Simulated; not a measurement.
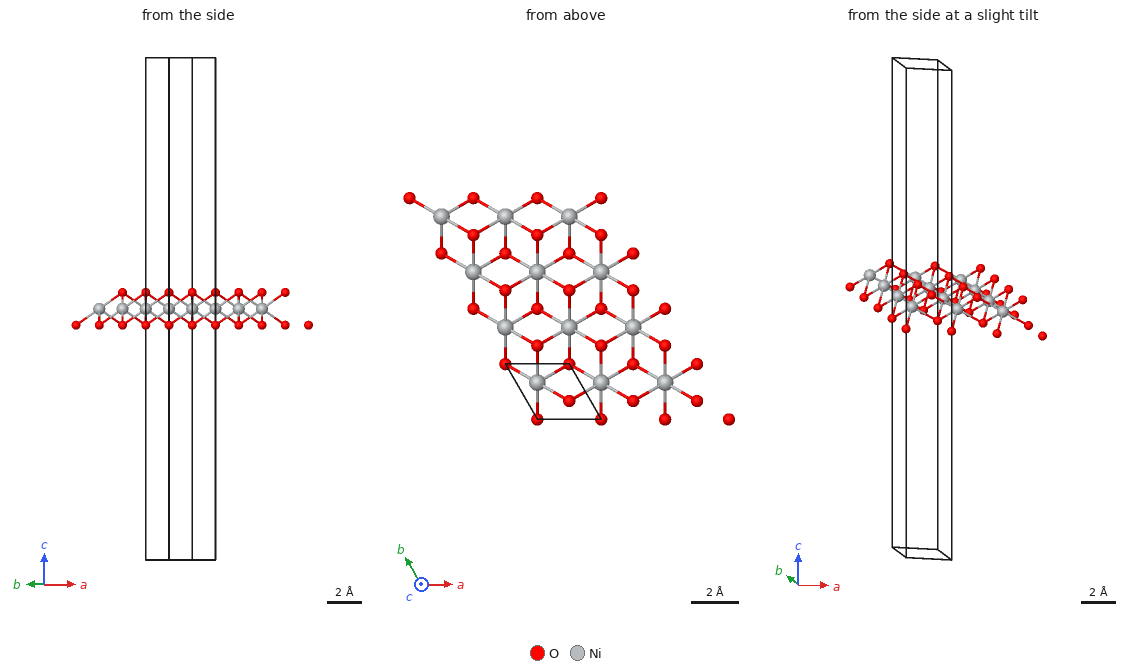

A ball-and-stick picture of a periodic sheet, seen from the side, from above and from the side at a slight tilt. The surface normal points up in side views; the box is the simulation cell. 3×4 cells are drawn in the plane, with atoms at the edges repeated.

The cell holds 1 Ni, 2 O.

> How is each face terminated?

The top face ends in O, the bottom face in O. The two faces are alike.

> Estimate the thickness.

About 1.9 Å from the lowest to the highest atom, with about 28 Å of vacuum to the next image.

> State the number of planes and their content from above.

Three planes: O / Ni / O.

> How is it built?

O is linked to three Ni in a trigonal pyramidal arrangement at about 1.9 Å. Ni is linked to six O in a distorted octahedral arrangement at about 1.9 Å. The contacts within bonding distance build NiO2 layers parallel to the surface.

Provenance: a structure based on an entry of the Crystallography Open Database, from which a slab or single sheet was cut. The cell was then strained or its atoms displaced on purpose. The atoms were relaxed in a fixed cell with the program, DFT PBE+D3(BJ), scalar-relativistic, plane waves, PAW.

The PBE+D3(BJ) relaxation behind this (3 atoms in its input) needed 7.2 s (wall time) on 2 threads of Intel Xeon 6975P-C (Granite Rapids), with a peak memory of 0.49 GiB. Launch command: `dft run input.yaml --threads 2 --pin off --max-ram 5120MiB --backend cpu --events-out ev --progress --plain --runs-dir out`. The host was shared, so the time is rough. The program was a development build.
